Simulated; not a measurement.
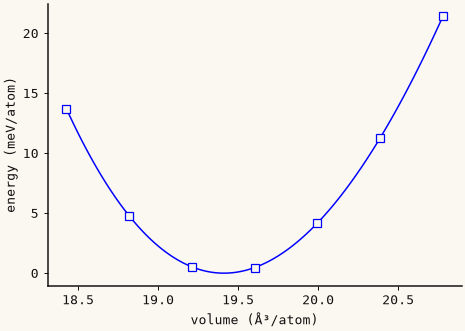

The picture above shows the energy against volume for ZnS, space group P6_3mc (No. 186).

The given structure:
```
CELL_PARAMETERS angstrom
3.81100 0.00000 0.00000
-1.90550 3.30042 0.00000
0.00000 0.00000 6.23400
ATOMIC_POSITIONS crystal
Zn 0.66667 0.33333 0.50000
Zn 0.33333 0.66667 0.00000
S 0.66667 0.33333 0.88500
S 0.33333 0.66667 0.38500
```

How it was computed, with an electronic-structure code: plane-wave DFT, no spin polarisation; energies at scaled volumes of the given cell, shape and fractions fixed, counted from the fit's minimum, third-order Birch-Murnaghan fit. Level: r2SCAN with D4.

| setting | value |
| --- | --- |
| k mesh | 8×8×5 |
| occupations | Fermi–Dirac |
| smearing width | 0.05 eV |
| potentials | built-in PAW |
| wave cutoff | 500 eV |
| density cutoff | 2000 eV |

From this curve and the settings, what does the calculation give for the pressure at the same points?

The pressure falls from 4.68 GPa at volume 18.43 Å³/atom to −4.72 GPa at 20.78 Å³/atom, and changes sign near 19.42 Å³/atom.

```csv
volume (Å³/atom),pressure (GPa)
18.43,4.68
18.82,2.66
19.21,0.85
19.60,-0.77
19.99,-2.23
20.39,-3.54
20.78,-4.72
```

Note: the atomic fractions, and in a volume scan the shape, are frozen while scaling, which makes layered, chain and framework solids too stiff.

The r2SCAN+D4 equation of state behind this (4 atoms in its input) took 98 s of wall time on 2 threads of Intel Xeon at 2.5 GHz (Skylake/Cascade Lake). The host was shared, so the time is rough. The program was a development build.
